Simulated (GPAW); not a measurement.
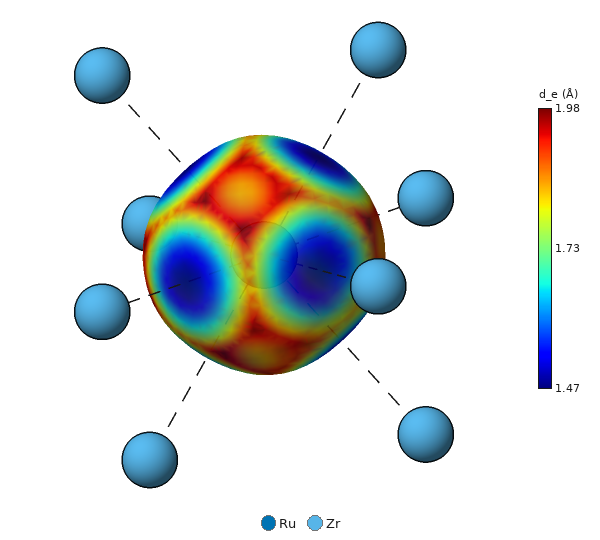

Hirshfeld surface computed for one Ru atom in ZrRu in space group Pm-3m, coloured by d_e. Dashed lines lead to the closest neighbours outside.

The surface is where the fragment's share of the procrystal density (the sum of the densities of spherically averaged neutral Hartree-Fock atoms) equals one half. d_i and d_e are the distances from the surface to the nearest nucleus inside and outside. From Rb on the atoms have core potentials, so only their outer electrons count.

The cell is taken from an entry of the Crystallography Open Database, as set up for an electronic-structure calculation.

```
CELL_PARAMETERS angstrom
3.25300 0.00000 0.00000
0.00000 3.25300 0.00000
0.00000 0.00000 3.25300
ATOMIC_POSITIONS crystal
Ru 0.00000 0.00000 0.00000
Zr 0.50000 0.50000 0.50000
```

Question: What is the shortest distance from the fragment to an atom outside it?

Answer: Ru–Zr, 2.82 Å.

Question: How is the surface shared among contacts (nearest atom inside ··· nearest atom outside)?

Answer: Ru···Zr 86 %, Ru···Ru 14 %. The surface faces 14 neighbours with more than 2 % of its area each: 8 Zr + 6 Ru.

Question: Give the size and shape of the surface.

Answer: It encloses about 11.2 Å³, has an area of about 24 Å² and a globularity of 1.00 (1 for a sphere).

The PBE single point behind this (2 atoms in its input) needed 20 s (wall time) on one thread of Arm Neoverse V1. The host was shared, so the time is rough.
